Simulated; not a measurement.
System: SiO₂.

Input

```
crystal:
  lattice:
    - [-2.62333646, 4.776753505, 4.441674725]
    - [2.62333646, -4.776753505, 4.441674725]
    - [2.62333646, 4.776753505, -4.441674725]
  atoms:
    - { symbol: Si, position: [0.26034098, 0.84494489, 0.41539609] }
    - { symbol: Si, position: [0.0704512, 0.15505511, 0.91539609] }
    - { symbol: Si, position: [0.73965902, 0.15505511, 0.58460391] }
    - { symbol: Si, position: [0.9295488, 0.84494489, 0.08460391] }
    - { symbol: O, position: [0.5, 0.0, 0.5] }
    - { symbol: O, position: [0.0, 0.0, 0.0] }
    - { symbol: O, position: [0.79317541, 0.0, 0.29317541] }
    - { symbol: O, position: [0.20682459, 0.5, 0.20682459] }
    - { symbol: O, position: [0.20682459, 0.0, 0.70682459] }
    - { symbol: O, position: [0.79317541, 0.5, 0.79317541] }
    - { symbol: O, position: [0.86931113, 0.11931113, 0.75] }
    - { symbol: O, position: [0.13068887, 0.88068887, 0.25] }
hamiltonian:
  xc: pbesol
  pseudopotentials: { kind: paw }
  dispersion: d3bj
kpoints:
  mp_grid: { grid: [6, 6, 6] }
scf:
  occupations: { method: fermi_dirac, width: 0.05 }
output:
  forces: true
  stress: true
  eigenvalues: true
  write_density: true
  write_potential: true
  elf: true
  volumetric_format: npy
relax:
  f_tol: 0.01
  max_steps: 40
  cell: { stress_tol: 0.05 }
```

Launched as:

```sh
dft run input.yaml --threads 4 --pin off --max-ram 11264MiB --backend cpu --events-out ev --progress --plain --runs-dir out
```

Below, planes, directions and counts refer to the conventional cell (a = 5.26 Å, b = 8.67 Å, c = 9.09 Å, α = 90.00°, β = 90.00°, γ = 90.00°).

The fields are those of the run's last geometry, not of the input's.

Space group Imma; a cell that goes back to a database of computed crystals (as listed there, or changed since), not necessarily the ambient phase.

Theory: Kohn-Sham DFT of a periodic cell, PBEsol with D3(BJ), built-in PAW.

Predict the valence pseudo-density and electron localisation function between the atoms.

Answer. Si–O (1.61 Å): ρ at the midpoint is about 1.2 e/Å³; the ELF peaks at about 0.85 between the atoms (a polar covalent bond).

Does the calculation give a band gap?

Answer. It is gapped, with a Kohn–Sham gap of 5.5 eV on the k-point mesh, an upper bound to the gap of this method.

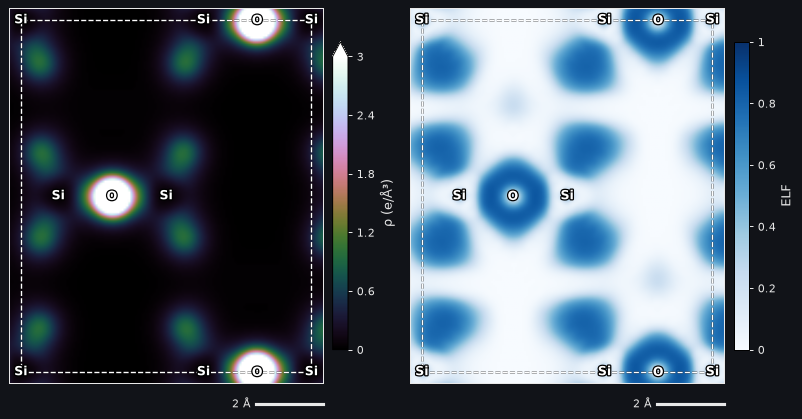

Computed valence pseudo-density and electron localisation function on the (101) plane of the conventional cell, in this order. Atoms just off the plane (O, 0.8 Å away) can leave unmarked features too.

Core electrons are frozen (PAW), and the valence fields are smoothed inside the atomic spheres.

Timing: the PBEsol+D3(BJ) cell relaxation behind this (12 atoms in its input) needed 3.4 min on 4 threads of Arm Neoverse V2, with a peak memory of 0.66 GiB. The host was shared, and the program was a development build.
